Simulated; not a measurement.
Run report: ZnO, band-structure calculation

ZnO (P6₃mc, 4 atoms in the cell), computed with DFT, PBE, all-electron LAPW, scalar-relativistic, no spin polarisation.

The structure derives from an entry of the Crystallography Open Database. Figures and captions count atoms from 1; the log counts them from 0 in places.

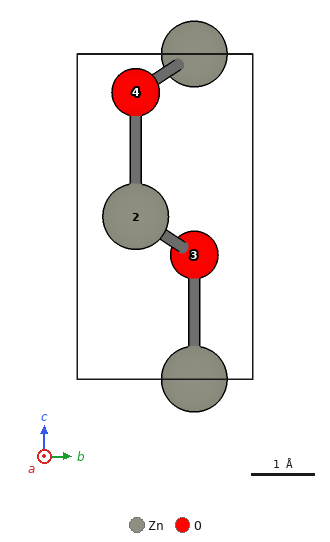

The input geometry (ball-and-stick view of the cell of the calculation, along the a axis; atoms are numbered from 1 in the order of the input). Near neighbours in the crystal (not all of them lie inside the picture): Zn has 4 O at 1.97 to 1.99 Å; O has 4 Zn at 1.97 to 1.99 Å.

## Input
```yaml
crystal:
  lattice:
    - [3.2493987239, 0.0, 0.0]
    - [-1.6246993619, 2.8140618419, 0.0]
    - [0.0, 0.0, 5.2038]
  atoms:
    - { symbol: Zn, position: [0.3333333333, 0.6666666667, 0.0] }
    - { symbol: Zn, position: [0.6666666667, 0.3333333333, 0.5] }
    - { symbol: O, position: [0.3333333333, 0.6666666667, 0.3821] }
    - { symbol: O, position: [0.6666666667, 0.3333333333, 0.8821] }
kpoints:
  mp_grid: { grid: [8, 8, 5] }
  band_path:
    path:
      - [0.0, 0.0, 0.0]
      - [0.5, 0.0, 0.0]
      - [0.3333333333, 0.3333333333, 0.0]
      - [0.0, 0.0, 0.0]
      - [0.0, 0.0, 0.5]
      - [0.5, 0.0, 0.5]
      - [0.3333333333, 0.3333333333, 0.5]
      - [0.0, 0.0, 0.5]
      - [0.5, 0.0, 0.5]
    npoints: 8
scf:
  occupations: { method: fermi_dirac, width: 0.01 }
hamiltonian:
  xc: pbe
  pseudopotentials: { kind: all_electron, lapw: { basis_error: 0.0005 } }
output:
  forces: true
  stress: true
  eigenvalues: true
  populations: true
  dos: { projected: true, de: 0.2, e_range: [-14, 8] }
```

## The program's output
```
Zn: projections on atomic orbitals take those of the free atom 1s2 2s2 2p6 3s2 3p6 3d10 4s2, of charge +0.00 (hamiltonian.pseudopotentials.projection_atoms)
O: projections on atomic orbitals take those of the free atom 1s2 2s2 2p4, of charge +0.00 (hamiltonian.pseudopotentials.projection_atoms)
LAPW: plane waves up to 11.016 Å⁻¹, error target 5.0e-4 eV per atom; small_component_spin mean_spin; O in spheres of 0.888 Å, 8 of its electrons in bands, Dirac shells []; Zn in spheres of 1.086 Å, 20 of its electrons in bands, Dirac shells [] (how accurate: hamiltonian.pseudopotentials.lapw.basis_error, Limitations)
Engine: dft, x86_64-unknown-linux-gnu
Pseudopotentials: kind: all_electron
Pseudopotential: Zn, LAPW, valence charge 20, lapw/all_electron/scalar/gaussian/Zn, Koelling and Harmon's equation, gaussian nucleus
Pseudopotential: O, LAPW, valence charge 8, lapw/all_electron/scalar/gaussian/O, Koelling and Harmon's equation, gaussian nucleus
Functional definition: PBE
  parameter kappa = 0.804
  parameter beta = 0.06672455060314922
  exchange = pbe_x(kappa = kappa, mu = beta*pi^2/3)
  correlation = pbe_c(beta = beta)
Crystal: 4 atoms, lattice volume = 47.584 Å³
Basis set: ecut = 462.377636282881 eV, 1087 PW (Γ), exchange–correlation at level 2
Bands: 34, of which v1, the nominal top of the filled ones, is band 28 counted from 1 (27 counted from 0)
Symmetry: 12 space group operations
Space group: P63mc (ITA 186), of the structure as read, at distance tolerance 3.6e-5 Å
k-points: 30 of 320 (time reversal used)
Non-local potential: Zn, projectors of the file, none
Non-local potential: O, projectors of the file, none
Initial density: superposition of atomic densities (chi_scale 0.1, normalization cell, long waves kept (reshape's long-wave potential 0.00 eV rms))
Initial wavefunctions: plane waves of lowest kinetic energy (no species holds an atomic orbital)
Functional: x = pbe(κ = 0.804, μ = 0.2195149727645171), c = pbe(β = 0.06672455060314922)
iter 1 solved again at ethr=1.29e-2 eV; its pass at ethr=1.00e-1 eV (dr2=7.24e0 eV) is discarded
SCF iter   1: F=—  HF=-101846.755799 eV  |F-HF|=—  |Δ(HF+E_count)|=         —  Δρ=1.12e-1  dr2=7.24e0  ethr=1.29e-2  ⟨swp⟩=2.0  Hψ=6423  notcnv=0
preconditioner: auto → Resta (q_TF=auto, 2.803 Å⁻¹)  ε∞=6.2  [insulator: Δε(μ)=1.635 eV  Ē_g=14.106 eV  σ=0.010 eV  W_gap=1.00  n_scr=22 (ndim 8)  ℏωp=32.3 eV  f_vac=0.039  D(μ)=0.00/eV (n_scr^D=0)  ε∞_Penn≈6.2]
iter 2 solved again at ethr=3.04e-4 eV; its pass at ethr=1.29e-2 eV (dr2=1.70e-1 eV) is discarded
SCF iter   2: F=—  HF=-101843.746773 eV  |F-HF|=—  |Δ(HF+E_count)|=    3.01e0  Δρ=2.27e-2  dr2=1.69e-1  ethr=3.04e-4  ⟨swp⟩=2.0  Hψ=5405  notcnv=0
SCF iter   3: F=—  HF=-101843.611192 eV  |F-HF|=—  |Δ(HF+E_count)|=   1.36e-1  Δρ=2.62e-2  dr2=4.53e-1  ethr=3.02e-4  ⟨swp⟩=3.0  Hψ=3323  notcnv=0
SCF iter   4: F=—  HF=-101843.660351 eV  |F-HF|=—  |Δ(HF+E_count)|=         —  Δρ=7.78e-3  dr2=3.63e-2  ethr=3.02e-4  ⟨swp⟩=2.9  Hψ=3204  notcnv=0
the basis was enlarged: its passes take 732.6 KiB over the memory plan, 1 of 1 planned eigensolver slots
SCF iter   5: F=—  HF=-101843.551564 eV  |F-HF|=—  |Δ(HF+E_count)|=   1.09e-1  Δρ=4.01e-3  dr2=4.93e-3  ethr=6.48e-5  ⟨swp⟩=3.0  Hψ=3209  notcnv=0
SCF iter   6: F=—  HF=-101843.545506 eV  |F-HF|=—  |Δ(HF+E_count)|=   6.06e-3  Δρ=7.63e-4  dr2=3.88e-4  ethr=8.80e-6  ⟨swp⟩=3.0  Hψ=3279  notcnv=0
SCF iter   7: F=—  HF=-101843.545968 eV  |F-HF|=—  |Δ(HF+E_count)|=   4.63e-4  Δρ=1.89e-4  dr2=2.26e-5  ethr=6.93e-7  ⟨swp⟩=3.0  Hψ=3317  notcnv=0
SCF iter   8: F=—  HF=-101843.545995 eV  |F-HF|=—  |Δ(HF+E_count)|=   2.65e-5  Δρ=5.35e-5  dr2=1.76e-6  ethr=4.04e-8  ⟨swp⟩=3.0  Hψ=3307  notcnv=0
SCF iter   9: F=-101843.545995 eV  HF=-101843.545995 eV  |F-HF|=4.15e-8  |Δ(HF+E_count)|=   1.04e-8  Δρ=1.17e-5  dr2=7.27e-8  ethr=3.14e-9  ⟨swp⟩=3.0  Hψ=3088  notcnv=0
SCF 1 converged in 9 iterations: F = -101843.545995 eV  dr2 = 7.27e-8
NSCF: frozen V_eff on 65 k-points
SCF converged after 9 iterations
Free energy (F): -101843.545995 eV
Harris-Foulkes:  -101843.545995 eV  (|F-HF|=4.15e-8)
Internal energy: -101843.545995 eV  (E = F + TS)
E sigma→0 (E₀):  -101843.545995 eV
Fermi energy:    9.485063 eV
--- Per-component energies (eV) ---
  E_band       = -3131.295648
  E_kinetic    = 103638.998793
  E_xc         = -4368.627844
  E_electrostatic = -201113.916944  (all electrons and nuclei)
  E_smearing   = -0.000000  (= −TS)
  E_closure    = 0.000000  (closes the sum)
  E_atoms      = -101825.636818  (free atoms, spherical and without spin; not in F)
  Σ components = -101843.545995   (vs F -101843.545995, Δ=0.00e0)
  Basis errors (estimates in eV, not in F): energy 2.1e-4 per atom: plane waves 1.9e-4 (1.2e-4 summed), levels above the bands 0.0e0, relativity 7.3e-8, radial functions 2.0e-5, core shells 1.5e-9; eigenvalues (radial functions only) 3.1e-6; not estimated: angular momenta, meshes, grids; target (lapw.basis_error) 5.0e-4; muffin-tin radii O 0.888 Å, Zn 1.086 Å
--- Forces (eV/Å), atoms counted from 1 ---
  atom   1  Zn    -0.00000000     0.00000000     0.03191072
  atom   2  Zn     0.00000000     0.00000000     0.03191072
  atom   3  O     -0.00000000    -0.00000000    -0.03192772
  atom   4  O      0.00000000     0.00000000    -0.03192772
  max |Σ_I F_I| component: 3.40e-5 eV/Å
--- Stress (GPa, compression-positive) ---
        4.745234      -0.000000      -0.000000
        0.000000       4.745234       0.000000
        0.000000       0.000000       5.043762
  P = ⅓ Tr σ = 4.8447 GPa (48.447 kbar)
--- Band table (eV; the first three rows and the last of 30) ---
  k-point 0: bands = ["-495.8167", "-495.8167", "-114.3570", "-114.3569", "-68.5550", "-68.5518", "-68.5434", "-68.5434", "-68.5428", "-68.5428", "-8.9933", "-8.2632", "3.3513", "3.3513", "3.4378", "3.4888", "3.5349", "3.5349", "4.5287", "4.5287", "4.7406", "4.7406", "5.0306", "8.2885", "8.2885", "8.9783", "9.0713", "9.0713", "9.8919", "14.2959", "17.3393", "21.9446", "21.9446", "23.2027"]
  k-point 1: bands = ["-495.8167", "-495.8167", "-114.3570", "-114.3569", "-68.5547", "-68.5521", "-68.5433", "-68.5433", "-68.5428", "-68.5428", "-8.9270", "-8.3364", "3.3277", "3.3603", "3.3603", "3.3659", "3.5080", "3.5080", "4.5564", "4.5564", "4.7288", "4.7288", "5.4669", "8.2749", "8.3648", "8.3648", "8.9984", "8.9984", "10.7245", "13.9713", "17.6322", "21.9330", "21.9515", "21.9515"]
  k-point 2: bands = ["-495.8167", "-495.8167", "-114.3570", "-114.3569", "-68.5539", "-68.5529", "-68.5432", "-68.5432", "-68.5430", "-68.5430", "-8.7500", "-8.5244", "3.1819", "3.2274", "3.3921", "3.3921", "3.4480", "3.4480", "4.6219", "4.6219", "4.6883", "4.6883", "6.3541", "7.3226", "8.5632", "8.5632", "8.8055", "8.8055", "11.9521", "13.1139", "18.5170", "20.0079", "22.0740", "22.0740"]
  k-point 29: bands = ["-495.8167", "-495.8167", "-114.3569", "-114.3569", "-68.5533", "-68.5532", "-68.5448", "-68.5447", "-68.5443", "-68.5441", "-8.1572", "-8.1277", "3.2736", "3.3235", "3.5744", "3.7311", "4.0661", "4.0675", "4.5709", "4.5965", "4.9720", "5.0159", "5.3281", "5.4264", "6.2494", "6.8040", "7.6911", "7.8848", "16.1757", "16.5240", "17.3404", "17.7696", "18.1268", "18.6769"]
--- Löwdin populations: 4 sites ---
  site symbol       q [e]
     0     Zn     28.5811
     1     Zn     28.5811
     2      O      9.2328
     3      O      9.2328
  spilling = 0.004898 (of n_electrons = 76.000000)
```

## File dos.tsv
```
# E-E_F[eV]	g_bin_mean(E)[states/eV]	N(E)
# format = dft-dos/2
# fermi_ev = 9.485063
# fermi_mp_grid = 8 8 5
# fermi_mp_shift = 0 0 0
# g_bin_mean(E): the states in a bin one row spacing wide, centred on E, divided by that spacing. States that the method places at a single energy (under output.dos.method: tetrahedron, those of a tetrahedron whose four corners have one energy) are counted whole in the row whose bin holds that energy (on the edge of two bins, in the lower row). The sum of g_bin_mean over a run of rows, times the row spacing, is the number of states from half a spacing under the first of them to half a spacing over the last (a plain sum, not the trapezoid rule).
-14.000000	0.000000e0	2.400000e1
-13.800000	0.000000e0	2.400000e1
-13.600000	0.000000e0	2.400000e1
-13.400000	0.000000e0	2.400000e1
-13.200000	0.000000e0	2.400000e1
-13.000000	0.000000e0	2.400000e1
-12.800000	0.000000e0	2.400000e1
-12.600000	0.000000e0	2.400000e1
-12.400000	0.000000e0	2.400000e1
-12.200000	0.000000e0	2.400000e1
-12.000000	0.000000e0	2.400000e1
-11.800000	0.000000e0	2.400000e1
-11.600000	0.000000e0	2.400000e1
-11.400000	0.000000e0	2.400000e1
-11.200000	0.000000e0	2.400000e1
-11.000000	0.000000e0	2.400000e1
-10.800000	0.000000e0	2.400000e1
-10.600000	0.000000e0	2.400000e1
-10.400000	0.000000e0	2.400000e1
-10.200000	0.000000e0	2.400000e1
-10.000000	0.000000e0	2.400000e1
-9.800000	0.000000e0	2.400000e1
-9.600000	0.000000e0	2.400000e1
-9.400000	0.000000e0	2.400000e1
-9.200000	0.000000e0	2.400000e1
-9.000000	0.000000e0	2.400000e1
-8.800000	0.000000e0	2.400000e1
-8.600000	0.000000e0	2.400000e1
-8.400000	0.000000e0	2.400000e1
-8.200000	0.000000e0	2.400000e1
-8.000000	0.000000e0	2.400000e1
-7.800000	0.000000e0	2.400000e1
-7.600000	0.000000e0	2.400000e1
-7.400000	0.000000e0	2.400000e1
-7.200000	0.000000e0	2.400000e1
-7.000000	0.000000e0	2.400000e1
-6.800000	0.000000e0	2.400000e1
-6.600000	1.698992e-1	2.400000e1
-6.400000	1.022965e1	2.482269e1
-6.200000	7.764696e0	2.686676e1
-6.000000	8.857179e0	2.826086e1
-5.800000	1.491916e1	3.116073e1
-5.600000	1.084999e1	3.350363e1
-5.400000	6.713841e0	3.543775e1
-5.200000	4.955877e-1	3.600000e1
-5.000000	8.103721e0	3.631181e1
-4.800000	2.075545e1	3.985949e1
-4.600000	1.071754e1	4.297205e1
-4.400000	7.885647e-1	4.402141e1
-4.200000	4.385187e0	4.440679e1
-4.000000	3.525842e0	4.527878e1
-3.800000	3.438014e0	4.603388e1
-3.600000	2.330839e0	4.658815e1
-3.400000	2.063311e0	4.701990e1
-3.200000	2.342638e0	4.742815e1
-3.000000	1.963068e0	4.787627e1
-2.800000	2.379096e0	4.830770e1
-2.600000	3.501800e0	4.889306e1
-2.400000	3.501322e0	4.962399e1
-2.200000	3.448903e0	5.029522e1
-2.000000	3.226686e0	5.100517e1
-1.800000	4.040633e0	5.171350e1
-1.600000	5.389388e0	5.254812e1
-1.400000	5.551800e0	5.381498e1
-1.200000	3.589510e0	5.468993e1
-1.000000	2.374626e0	5.527477e1
-0.800000	1.698169e0	5.566806e1
-0.600000	8.296834e-1	5.592515e1
-0.400000	5.420125e-2	5.600000e1
-0.200000	0.000000e0	5.600000e1
0.000000	0.000000e0	5.600000e1
0.200000	0.000000e0	5.600000e1
0.400000	7.329135e-5	5.600000e1
0.600000	2.208420e-3	5.600013e1
0.800000	8.578324e-3	5.600110e1
1.000000	1.929326e-2	5.600378e1
1.200000	3.450243e-2	5.600904e1
1.400000	6.253662e-2	5.601829e1
1.600000	8.900539e-2	5.603380e1
1.800000	1.082872e-1	5.605365e1
2.000000	1.296548e-1	5.607722e1
2.200000	1.565764e-1	5.610579e1
2.400000	1.860882e-1	5.613995e1
2.600000	2.357938e-1	5.618152e1
2.800000	2.870279e-1	5.623406e1
3.000000	3.072482e-1	5.629442e1
3.200000	3.282890e-1	5.635759e1
3.400000	3.522827e-1	5.642567e1
3.600000	3.775635e-1	5.649846e1
3.800000	4.332736e-1	5.657851e1
4.000000	5.200449e-1	5.667326e1
4.200000	5.795620e-1	5.678391e1
4.400000	6.499053e-1	5.690668e1
4.600000	7.370722e-1	5.704481e1
4.800000	8.716193e-1	5.720385e1
5.000000	1.046221e0	5.739549e1
5.200000	1.237342e0	5.762223e1
5.400000	1.261742e0	5.789984e1
5.600000	1.060058e0	5.810408e1
5.800000	1.152031e0	5.833128e1
6.000000	1.136175e0	5.856246e1
6.200000	1.095151e0	5.878342e1
6.400000	1.139166e0	5.900464e1
6.600000	1.301095e0	5.923889e1
6.800000	1.004785e0	5.948098e1
7.000000	1.029004e0	5.968286e1
7.200000	8.677146e-1	5.988506e1
7.400000	8.035611e-1	6.004691e1
7.600000	9.859406e-1	6.021316e1
7.800000	1.648441e0	6.044405e1
8.000000	3.046259e0	6.093742e1
```

## File populations.tsv
```
# site	symbol	l	j	q
# orbitals = lowdin
# n_electrons = 76.000000
# spilling = 0.004898
# projection_atom_Zn: 1s2 2s2 2p6 3s2 3p6 3d10 4s2
# projection_atom_O: 1s2 2s2 2p4
0	Zn	0_1S	-	1.999997
0	Zn	0_2S	-	1.999833
0	Zn	0_3S	-	1.995382
0	Zn	0_4S	-	0.610030
0	Zn	1_2P	-	5.999999
0	Zn	1_3P	-	5.999479
0	Zn	2_3D	-	9.976366
1	Zn	0_1S	-	1.999997
1	Zn	0_2S	-	1.999833
1	Zn	0_3S	-	1.995382
1	Zn	0_4S	-	0.610030
1	Zn	1_2P	-	5.999999
1	Zn	1_3P	-	5.999479
1	Zn	2_3D	-	9.976366
2	O	0_1S	-	1.999376
2	O	0_2S	-	1.869262
2	O	1_2P	-	5.364150
3	O	0_1S	-	1.999376
3	O	0_2S	-	1.869262
3	O	1_2P	-	5.364150
```

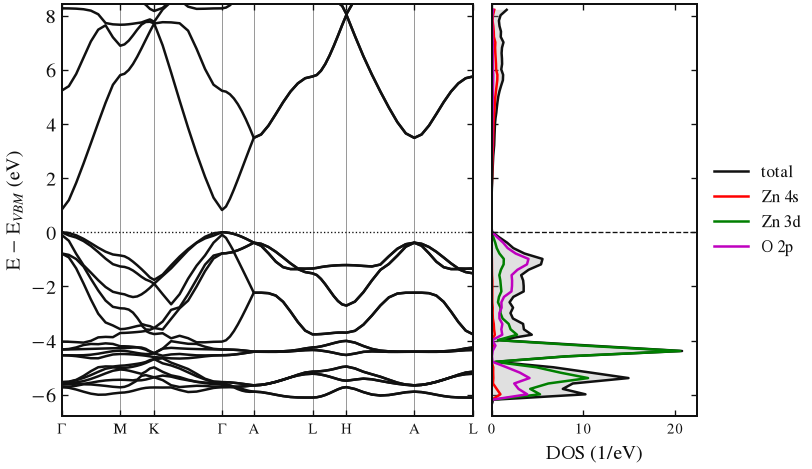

Band structure along Γ–M–K–Γ–A–L–H–A–L and density of states (projected on atomic shells), with energies from the valence-band top. There is a gap of 0.82 eV on this path, direct, at Γ.

## Summary

- outcome: converged
- space group (tolerance 0.01 Å): P6₃mc (186)
- electrons in bands: 56
- free energy: −101843.5460 eV
- Fermi energy: 9.485 eV
- gap on the k-point mesh: 0.82 eV
- pressure: 4.84 GPa
- largest force (length of the vector): 0.032 eV/Å
- hardware: 1 thread of an x86-64 CPU, shared host
- wall time: 38 s
- peak memory: 0.5 GiB
